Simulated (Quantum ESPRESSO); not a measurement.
## Electronic-structure run of Os (part 1 of 3)

- system: Os (2 atoms in the cell)
- method: Kohn-Sham DFT of a periodic cell, PBE, spin-orbit coupling, PseudoDojo 0.4 FR PBE standard, no spin polarisation (Quantum ESPRESSO 7.5)

The structure derives from an entry of the Crystallography Open Database.

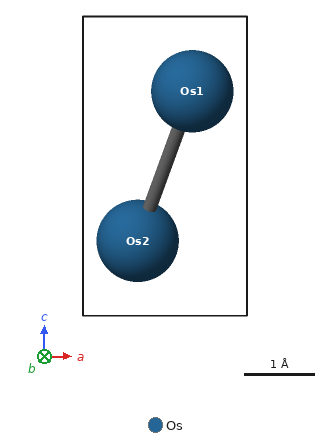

*The structure (ball-and-stick view of the cell of the calculation, along the b axis; atoms are numbered from 1 in the order of the input).*

Input file:
```
&CONTROL
  calculation = 'scf'
  prefix = 'pwscf'
  outdir = './tmp'
  pseudo_dir = './pseudo'
  tprnfor = .true.
  tstress = .true.
  disk_io = 'low'
/
&SYSTEM
  ibrav = 0
  A = 2.7341
  nat = 2
  ntyp = 1
  ecutwfc = 74
  nbnd = 48
  occupations = 'smearing'
  smearing = 'fd'
  degauss = 0.00367493
  noncolin = .true.
  lspinorb = .true.
/
&ELECTRONS
  conv_thr = 4d-10
  electron_maxstep = 120
  mixing_beta = 0.5
/
ATOMIC_SPECIES
Os   190.2300 Os.upf
CELL_PARAMETERS alat
   1.0000000000    0.0000000000    0.0000000000
  -0.5000000000    0.8660254038    0.0000000000
   0.0000000000    0.0000000000    1.5799348963
ATOMIC_POSITIONS alat
Os     0.5000000000    0.2886751346    1.1849511722
Os    -0.0000000001    0.5773502692    0.3949837241
K_POINTS automatic
11 11 6 0 0 0
```

File bands.in:
```
&CONTROL
  calculation = 'bands'
  prefix = 'pwscf'
  outdir = './tmp'
  pseudo_dir = './pseudo'
  disk_io = 'low'
  verbosity = 'high'
/
&SYSTEM
  ibrav = 0
  A = 2.7341
  nat = 2
  ntyp = 1
  ecutwfc = 74
  nbnd = 48
  occupations = 'smearing'
  smearing = 'fd'
  degauss = 0.00367493
  noncolin = .true.
  lspinorb = .true.
/
&ELECTRONS
  conv_thr = 1d-08
  electron_maxstep = 120
  mixing_beta = 0.5
  diago_full_acc = .true.
/
ATOMIC_SPECIES
Os   190.2300 Os.upf
CELL_PARAMETERS alat
   1.0000000000    0.0000000000    0.0000000000
  -0.5000000000    0.8660254038    0.0000000000
   0.0000000000    0.0000000000    1.5799348963
ATOMIC_POSITIONS alat
Os     0.5000000000    0.2886751346    1.1849511722
Os    -0.0000000001    0.5773502692    0.3949837241
K_POINTS crystal
60
 0.0000000000  0.0000000000  0.0000000000 1
 0.0714285714  0.0000000000  0.0000000000 1
 0.1428571429  0.0000000000  0.0000000000 1
 0.2142857143  0.0000000000  0.0000000000 1
 0.2857142857  0.0000000000  0.0000000000 1
 0.3571428571  0.0000000000  0.0000000000 1
 0.4285714286  0.0000000000  0.0000000000 1
 0.5000000000  0.0000000000  0.0000000000 1
 0.4583333333  0.0833333333  0.0000000000 1
 0.4166666667  0.1666666667  0.0000000000 1
 0.3750000000  0.2500000000  0.0000000000 1
 0.3333333333  0.3333333333  0.0000000000 1
 0.2962962963  0.2962962963  0.0000000000 1
 0.2592592593  0.2592592593  0.0000000000 1
 0.2222222222  0.2222222222  0.0000000000 1
 0.1851851852  0.1851851852  0.0000000000 1
 0.1481481481  0.1481481481  0.0000000000 1
 0.1111111111  0.1111111111  0.0000000000 1
 0.0740740741  0.0740740741  0.0000000000 1
 0.0370370370  0.0370370370  0.0000000000 1
 0.0000000000  0.0000000000  0.0000000000 1
 0.0000000000  0.0000000000  0.1250000000 1
 0.0000000000  0.0000000000  0.2500000000 1
 0.0000000000  0.0000000000  0.3750000000 1
 0.0000000000  0.0000000000  0.5000000000 1
 0.0625000000  0.0000000000  0.5000000000 1
 0.1250000000  0.0000000000  0.5000000000 1
 0.1875000000  0.0000000000  0.5000000000 1
 0.2500000000  0.0000000000  0.5000000000 1
 0.3125000000  0.0000000000  0.5000000000 1
 0.3750000000  0.0000000000  0.5000000000 1
 0.4375000000  0.0000000000  0.5000000000 1
 0.5000000000  0.0000000000  0.5000000000 1
 0.4666666667  0.0666666667  0.5000000000 1
 0.4333333333  0.1333333333  0.5000000000 1
 0.4000000000  0.2000000000  0.5000000000 1
 0.3666666667  0.2666666667  0.5000000000 1
 0.3333333333  0.3333333333  0.5000000000 1
 0.3030303030  0.3030303030  0.5000000000 1
 0.2727272727  0.2727272727  0.5000000000 1
 0.2424242424  0.2424242424  0.5000000000 1
 0.2121212121  0.2121212121  0.5000000000 1
 0.1818181818  0.1818181818  0.5000000000 1
 0.1515151515  0.1515151515  0.5000000000 1
 0.1212121212  0.1212121212  0.5000000000 1
 0.0909090909  0.0909090909  0.5000000000 1
 0.0606060606  0.0606060606  0.5000000000 1
 0.0303030303  0.0303030303  0.5000000000 1
 0.0000000000  0.0000000000  0.5000000000 1
 0.5000000000  0.0000000000  0.5000000000 1
 0.5000000000  0.0000000000  0.3750000000 1
 0.5000000000  0.0000000000  0.2500000000 1
 0.5000000000  0.0000000000  0.1250000000 1
 0.5000000000  0.0000000000  0.0000000000 1
 0.3333333333  0.3333333333  0.0000000000 1
 0.3333333333  0.3333333333  0.1000000000 1
 0.3333333333  0.3333333333  0.2000000000 1
 0.3333333333  0.3333333333  0.3000000000 1
 0.3333333333  0.3333333333  0.4000000000 1
 0.3333333333  0.3333333333  0.5000000000 1
```

Hardware: 1 thread of Arm Neoverse V1, 24 GiB of memory available, shared host.

Run as:
```bash
OMP_NUM_THREADS=1 pw.x -in pw.in > pw.out
OMP_NUM_THREADS=1 pw.x -in bands.in > bands.out
```

Output:
```
This program is part of the open-source Quantum ESPRESSO suite
     for quantum simulation of materials; please cite
         "P. Giannozzi et al., J. Phys.:Condens. Matter 21 395502 (2009);
         "P. Giannozzi et al., J. Phys.:Condens. Matter 29 465901 (2017);
         "P. Giannozzi et al., J. Chem. Phys. 152 154105 (2020);
          URL
     in publications or presentations arising from this work. More details at

     Message from routine setup:
     using ibrav=0 with symmetry is DISCOURAGED, use correct ibrav instead

     G-vector sticks info
     --------------------
     sticks:   dense  smooth     PW     G-vecs:    dense   smooth      PW
     Sum         547     547    163                16275    16275    2707

     Using Slab Decomposition

     bravais-lattice index     =            0
     lattice parameter (alat)  =       5.1667  a.u.
     unit-cell volume          =     188.7164 (a.u.)^3
     number of atoms/cell      =            2
     number of atomic types    =            1
     number of electrons       =        32.00
     number of Kohn-Sham states=           48
     kinetic-energy cutoff     =      74.0000  Ry
     charge density cutoff     =     296.0000  Ry
     scf convergence threshold =      4.0E-10
     mixing beta               =       0.5000
     number of iterations used =            8  plain     mixing
     Exchange-correlation= PBE
                           (   1   4   3   4   0   0   0)
     Non magnetic calculation with spin-orbit

     celldm(1)=   5.166700  celldm(2)=   0.000000  celldm(3)=   0.000000
     celldm(4)=   0.000000  celldm(5)=   0.000000  celldm(6)=   0.000000

     crystal axes: (cart. coord. in units of alat)
               a(1) = (   1.000000   0.000000   0.000000 )
               a(2) = (  -0.500000   0.866025   0.000000 )
               a(3) = (   0.000000   0.000000   1.579935 )

     reciprocal axes: (cart. coord. in units 2 pi/alat)
               b(1) = (  1.000000  0.577350 -0.000000 )
               b(2) = (  0.000000  1.154701  0.000000 )
               b(3) = (  0.000000 -0.000000  0.632937 )

     PseudoPot. # 1 for Os read from file:
     Os.upf
     Pseudo is Norm-conserving + core correction, Zval = 16.0
     Generated using ONCVPSP code by D. R. Hamann
     Using radial grid of 1344 points, 14 beta functions with:
                l(1) =   0
                l(2) =   0
                l(3) =   1
                l(4) =   1
                l(5) =   1
                l(6) =   1
                l(7) =   2
                l(8) =   2
                l(9) =   2
               l(10) =   2
               l(11) =   3
               l(12) =   3
               l(13) =   3
               l(14) =   3

     atomic species   valence    mass     pseudopotential
     Os               16.00   190.23000     Os( 1.00)

     24 Sym. Ops., with inversion, found (12 have fractional translation)

   Cartesian axes

     site n.     atom                  positions (alat units)
         1        Os     tau(   1) = (   0.5000000   0.2886751   1.1849512  )
         2        Os     tau(   2) = (  -0.0000000   0.5773503   0.3949837  )

     number of k points=    64  Fermi-Dirac smearing, width (Ry)=  0.0037
                       cart. coord. in units 2pi/alat
        k(    1) = (   0.0000000   0.0000000   0.0000000), wk =   0.0013774
        k(    2) = (   0.0000000   0.0000000   0.1054896), wk =   0.0027548
        k(    3) = (   0.0000000   0.0000000   0.2109792), wk =   0.0027548
        k(    4) = (   0.0000000   0.0000000  -0.3164687), wk =   0.0013774
        k(    5) = (   0.0000000   0.1049728   0.0000000), wk =   0.0082645
        k(    6) = (   0.0000000   0.1049728   0.1054896), wk =   0.0165289
        k(    7) = (   0.0000000   0.1049728   0.2109792), wk =   0.0165289
        k(    8) = (   0.0000000   0.1049728  -0.3164687), wk =   0.0082645
        k(    9) = (   0.0000000   0.2099456   0.0000000), wk =   0.0082645
        k(   10) = (   0.0000000   0.2099456   0.1054896), wk =   0.0165289
        k(   11) = (   0.0000000   0.2099456   0.2109792), wk =   0.0165289
        k(   12) = (   0.0000000   0.2099456  -0.3164687), wk =   0.0082645
        k(   13) = (   0.0000000   0.3149183   0.0000000), wk =   0.0082645
        k(   14) = (   0.0000000   0.3149183   0.1054896), wk =   0.0165289
        k(   15) = (   0.0000000   0.3149183   0.2109792), wk =   0.0165289
        k(   16) = (   0.0000000   0.3149183  -0.3164687), wk =   0.0082645
        k(   17) = (   0.0000000   0.4198911   0.0000000), wk =   0.0082645
        k(   18) = (   0.0000000   0.4198911   0.1054896), wk =   0.0165289
        k(   19) = (   0.0000000   0.4198911   0.2109792), wk =   0.0165289
        k(   20) = (   0.0000000   0.4198911  -0.3164687), wk =   0.0082645
        k(   21) = (   0.0000000   0.5248639   0.0000000), wk =   0.0082645
        k(   22) = (   0.0000000   0.5248639   0.1054896), wk =   0.0165289
        k(   23) = (   0.0000000   0.5248639   0.2109792), wk =   0.0165289
        k(   24) = (   0.0000000   0.5248639  -0.3164687), wk =   0.0082645
        k(   25) = (   0.0909091   0.1574592   0.0000000), wk =   0.0082645
        k(   26) = (   0.0909091   0.1574592   0.1054896), wk =   0.0165289
        k(   27) = (   0.0909091   0.1574592   0.2109792), wk =   0.0165289
        k(   28) = (   0.0909091   0.1574592  -0.3164687), wk =   0.0082645
        k(   29) = (   0.0909091   0.2624319   0.0000000), wk =   0.0165289
        k(   30) = (   0.0909091   0.2624319   0.1054896), wk =   0.0330579
        k(   31) = (   0.0909091   0.2624319   0.2109792), wk =   0.0330579
        k(   32) = (   0.0909091   0.2624319  -0.3164687), wk =   0.0165289
        k(   33) = (   0.0909091   0.3674047   0.0000000), wk =   0.0165289
        k(   34) = (   0.0909091   0.3674047   0.1054896), wk =   0.0330579
        k(   35) = (   0.0909091   0.3674047   0.2109792), wk =   0.0330579
        k(   36) = (   0.0909091   0.3674047  -0.3164687), wk =   0.0165289
        k(   37) = (   0.0909091   0.4723775   0.0000000), wk =   0.0165289
        k(   38) = (   0.0909091   0.4723775   0.1054896), wk =   0.0330579
        k(   39) = (   0.0909091   0.4723775   0.2109792), wk =   0.0330579
        k(   40) = (   0.0909091   0.4723775  -0.3164687), wk =   0.0165289
        k(   41) = (   0.0909091   0.5773503   0.0000000), wk =   0.0082645
        k(   42) = (   0.0909091   0.5773503   0.1054896), wk =   0.0165289
        k(   43) = (   0.0909091   0.5773503   0.2109792), wk =   0.0165289
        k(   44) = (   0.0909091   0.5773503  -0.3164687), wk =   0.0082645
        k(   45) = (   0.1818182   0.3149183   0.0000000), wk =   0.0082645
        k(   46) = (   0.1818182   0.3149183   0.1054896), wk =   0.0165289
        k(   47) = (   0.1818182   0.3149183   0.2109792), wk =   0.0165289
        k(   48) = (   0.1818182   0.3149183  -0.3164687), wk =   0.0082645
        k(   49) = (   0.1818182   0.4198911   0.0000000), wk =   0.0165289
        k(   50) = (   0.1818182   0.4198911   0.1054896), wk =   0.0330579
        k(   51) = (   0.1818182   0.4198911   0.2109792), wk =   0.0330579
        k(   52) = (   0.1818182   0.4198911  -0.3164687), wk =   0.0165289
        k(   53) = (   0.1818182   0.5248639   0.0000000), wk =   0.0165289
        k(   54) = (   0.1818182   0.5248639   0.1054896), wk =   0.0330579
        k(   55) = (   0.1818182   0.5248639   0.2109792), wk =   0.0330579
        k(   56) = (   0.1818182   0.5248639  -0.3164687), wk =   0.0165289
        k(   57) = (   0.2727273   0.4723775   0.0000000), wk =   0.0082645
        k(   58) = (   0.2727273   0.4723775   0.1054896), wk =   0.0165289
        k(   59) = (   0.2727273   0.4723775   0.2109792), wk =   0.0165289
        k(   60) = (   0.2727273   0.4723775  -0.3164687), wk =   0.0082645
        k(   61) = (   0.2727273   0.5773503   0.0000000), wk =   0.0082645
        k(   62) = (   0.2727273   0.5773503   0.1054896), wk =   0.0165289
        k(   63) = (   0.2727273   0.5773503   0.2109792), wk =   0.0165289
        k(   64) = (   0.2727273   0.5773503  -0.3164687), wk =   0.0082645

     Dense  grid:    16275 G-vectors     FFT dimensions: (  30,  30,  48)

     Initial potential from superposition of free atoms

     starting charge      31.9996, renormalised to      32.0000
     Starting wfcs are   40 randomized atomic wfcs +    8 random wfcs

     Self-consistent Calculation

     iteration #  1     ecut=    74.00 Ry     beta= 0.50
     Davidson diagonalization with overlap
     ethr =  1.00E-02,  avg # of iterations =  4.1

     Threshold (ethr) on eigenvalues was too large:
     Diagonalizing with lowered threshold

     Davidson diagonalization with overlap
     ethr =  1.85E-04,  avg # of iterations =  2.5

     total energy              =    -405.49071000 Ry
     estimated scf accuracy    <       0.06165858 Ry

     iteration #  2     ecut=    74.00 Ry     beta= 0.50
     Davidson diagonalization with overlap
     ethr =  1.93E-04,  avg # of iterations =  2.2

     total energy              =    -405.50048195 Ry
     estimated scf accuracy    <       0.00172214 Ry

     iteration #  3     ecut=    74.00 Ry     beta= 0.50
     Davidson diagonalization with overlap
     ethr =  5.38E-06,  avg # of iterations =  4.9

     total energy              =    -405.50058653 Ry
     estimated scf accuracy    <       0.00029953 Ry

     iteration #  4     ecut=    74.00 Ry     beta= 0.50
     Davidson diagonalization with overlap
     ethr =  9.36E-07,  avg # of iterations =  1.2

     total energy              =    -405.50059676 Ry
     estimated scf accuracy    <       0.00000270 Ry

     iteration #  5     ecut=    74.00 Ry     beta= 0.50
     Davidson diagonalization with overlap
     ethr =  8.44E-09,  avg # of iterations =  2.0

     total energy              =    -405.50059727 Ry
     estimated scf accuracy    <       0.00000026 Ry

     iteration #  6     ecut=    74.00 Ry     beta= 0.50
     Davidson diagonalization with overlap
     ethr =  8.20E-10,  avg # of iterations =  2.0

     total energy              =    -405.50059733 Ry
     estimated scf accuracy    <       0.00000001 Ry

     iteration #  7     ecut=    74.00 Ry     beta= 0.50
     Davidson diagonalization with overlap
     ethr =  4.59E-11,  avg # of iterations =  2.0

     total energy              =    -405.50059733 Ry
     estimated scf accuracy    <          4.6E-10 Ry

     iteration #  8     ecut=    74.00 Ry     beta= 0.50
     Davidson diagonalization with overlap
     ethr =  1.44E-12,  avg # of iterations =  2.0

     End of self-consistent calculation

          k = 0.0000 0.0000 0.0000 (  2033 PWs)   bands (ev):

   -60.1812 -60.1812 -60.0636 -60.0636 -28.5279 -28.5279 -28.2212 -28.2212
   -16.7686 -16.7686 -15.9914 -15.9914 -15.7735 -15.7735 -15.7311 -15.7311
    15.3279  15.3279  18.4597  18.4597  22.8042  22.8042  23.2628  23.2628
    23.5236  23.5236  23.6283  23.6283  24.4952  24.4952  24.7382  24.7382
    25.1051  25.1051  26.1587  26.1587  27.7102  27.7102  28.3225  28.3225
    35.3687  35.3687  39.5638  39.5638  41.9820  41.9820  43.2669  43.2669

          k = 0.0000 0.0000 0.1055 (  2021 PWs)   bands (ev):

   -60.1734 -60.1734 -60.0715 -60.0715 -28.5071 -28.5071 -28.2415 -28.2415
   -16.7042 -16.7042 -15.9769 -15.9769 -15.8063 -15.8063 -15.7883 -15.7883
    15.6719  15.6719  18.4992  18.4992  22.6829  22.6829  23.0224  23.0224
    23.3797  23.3797  23.4997  23.4997  24.2163  24.2163  25.1699  25.1699
    25.2178  25.2178  25.4957  25.4957  27.8214  27.8214  28.3191  28.3191
    36.7832  36.7832  38.9976  38.9976  42.2192  42.2192  43.3679  43.3679

          k = 0.0000 0.0000 0.2110 (  2008 PWs)   bands (ev):

   -60.1520 -60.1520 -60.0932 -60.0932 -28.4505 -28.4505 -28.2971 -28.2971
   -16.5250 -16.5250 -16.0072 -16.0072 -15.9374 -15.9374 -15.8285 -15.8285
    16.6062  16.6062  18.4285  18.4285  22.5784  22.5784  22.6706  22.6706
    23.0219  23.0219  23.2925  23.2925  23.3558  23.3558  23.8393  23.8393
    26.1892  26.1892  26.4114  26.4114  27.7523  27.7523  28.0923  28.0923
    38.7293  38.7293  39.8023  39.8023  40.6347  40.6347  44.6873  44.6873

          k = 0.0000 0.0000-0.3165 (  2014 PWs)   bands (ev):

   -60.1226 -60.1226 -60.1226 -60.1226 -28.3736 -28.3736 -28.3736 -28.3736
   -16.2715 -16.2715 -16.2715 -16.2715 -15.8831 -15.8831 -15.8831 -15.8831
    17.7575  17.7575  17.7575  17.7575  22.5654  22.5654  22.5654  22.5654
    22.6979  22.6979  22.6979  22.6979  23.3855  23.3855  23.3855  23.3855
    27.1590  27.1590  27.1590  27.1590  27.4056  27.4056  27.4056  27.4056
    39.2661  39.2661  39.2661  39.2661  43.3236  43.3236  43.3236  43.3236

          k = 0.0000 0.1050 0.0000 (  2025 PWs)   bands (ev):
```

Cost: the PBE band structure with spin-orbit coupling behind this (2 atoms in its input) took 5.7 min on one thread of Arm Neoverse V1. The machine was shared with other jobs, which can slow a run.
